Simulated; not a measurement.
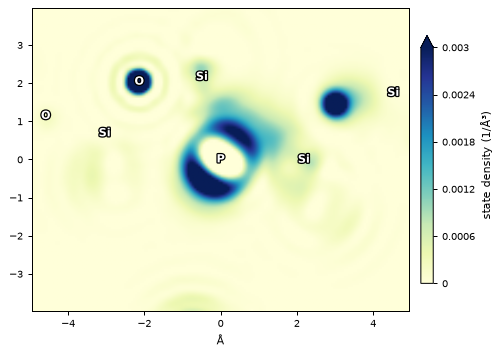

P on an oxygen site in SiO2 (48-site supercell, relaxed). Density of the Kohn–Sham states between +0.68 and +0.77 eV from the Fermi level (set midway between the highest filled and lowest empty level), scaled to one electron: a map on a plane through the defect site (centre) and two of its neighbours; periodic copies of the defect may show near the edges.

Host space group Ima2; k mesh 1×2×1, Gaussian smearing of 0.05 eV; spin-polarised. The whole host distorts in the relaxation (its database cell isn't a minimum at this level), so more than the defect changes. The P atom has relaxed 1.2 Å away from where it was put; distances are from its end position. Periodic copies of the defect are only 8.0 Å apart, so its states may overlap. The defect started at one place with small seeded moments; other sites and spin states weren't tried.

Method: DFT PBE, scalar-relativistic, plane waves, PAW.

In a PAW calculation such maps are meaningful between the atoms, not at the nuclei.

Question: Describe this state.

Answer: The state is localised: over 95 % of it stands above the even share that like atoms far from the site hold, and about 80 % lies on the three atoms within 2.6 Å of the site, out of 48. The largest shares are on the P atom at the site (80 %).
- Shares are sums over atomic cells sized by the Bader volumes.
- Projected on a minimal set of atomic orbitals, a measure other than the cells, its character is P 3p (80 %) and O 2p (10 %).
- The window holds 1 spin-orbital, empty, all of one spin.
- The perfect supercell's gap on this k mesh is 5.7 eV (semilocal functionals narrow gaps, and a coarse mesh can miss the band edges).

Run times: 28 s (state densities), 8.9 s (perfect supercell) and 6.2 min (neutral defect), on 4 threads of Intel(R) Xeon(R) Processor @ 2.50GHz (Skylake/Cascade Lake), with other jobs on the host.
